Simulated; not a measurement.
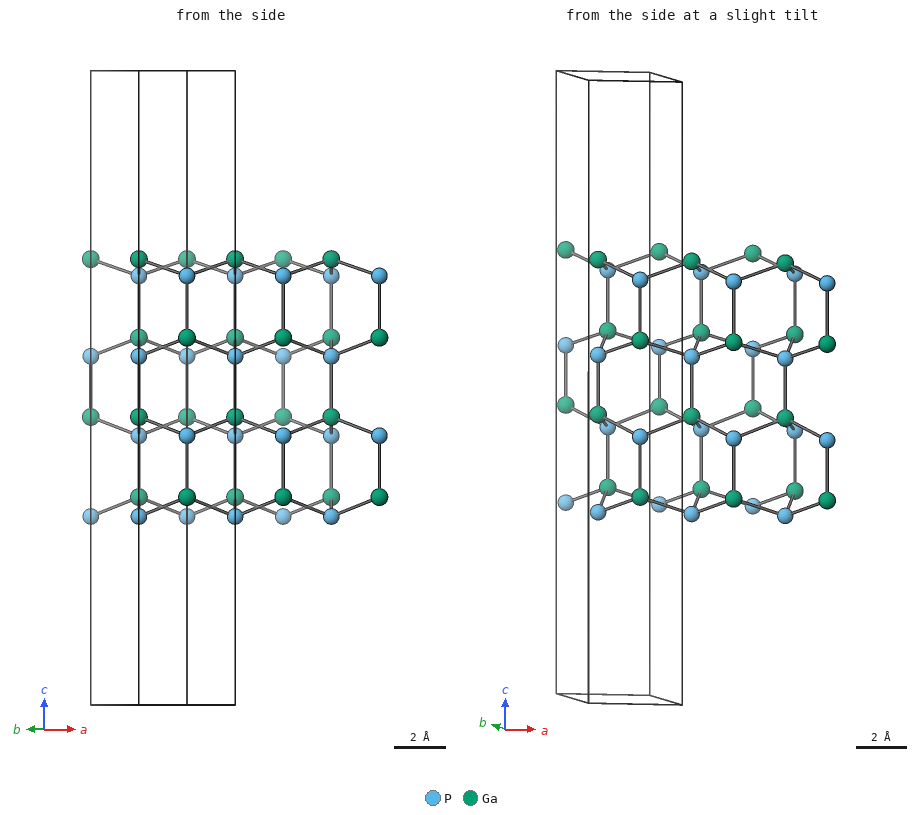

A ball-and-stick picture of a periodic slab, seen from the side and from the side at a slight tilt. The surface normal points up in side views; the box is the simulation cell. 3×2 cells are drawn in the plane, with atoms at the edges repeated.

The cell holds 4 Ga, 4 P. The slab was cut from bulk GaP (P6_3mc).

### What do the upper and lower surfaces expose?

The top face ends in Ga, the bottom face in P. The faces differ, so the slab can carry a dipole.

### What is the slab's thickness, atom centre to atom centre?

About 10 Å from the lowest to the highest atom, with about 15 Å of vacuum to the next image.

### Name the atomic layers in order from the top face down.

Eight planes: Ga / P / Ga / P / Ga / P / Ga / P.

### Which crystal face is exposed?

(0 0 1).

Run with DFT PBEsol, scalar-relativistic, plane waves, PAW and these settings: 420 eV cutoff, Brillouin-zone sampling on a 9×9×1 mesh, Gaussian smearing of 0.05 eV, no spin polarisation.

### Estimate the work function for the two faces.

3.54 eV at the top and 6.28 eV at the bottom.

Starting structure: a structure based on an entry of the Materials Project, from which, or from its relaxed cell, a slab was cut. The atoms were relaxed in a fixed cell with the program, DFT PBEsol, scalar-relativistic, plane waves, PAW.

Timing: the PBEsol relaxation behind this (8 atoms in its input) took 4.8 min (wall time) on one thread of Intel Xeon at 2.5 GHz (Skylake/Cascade Lake), with a peak memory of 0.55 GiB. Command: `dft run input.yaml --threads 1 --pin off --max-ram 2560MiB --backend cpu --events-out ev --progress --plain --runs-dir out`. The host was shared, so the time is rough. The program was a development build.
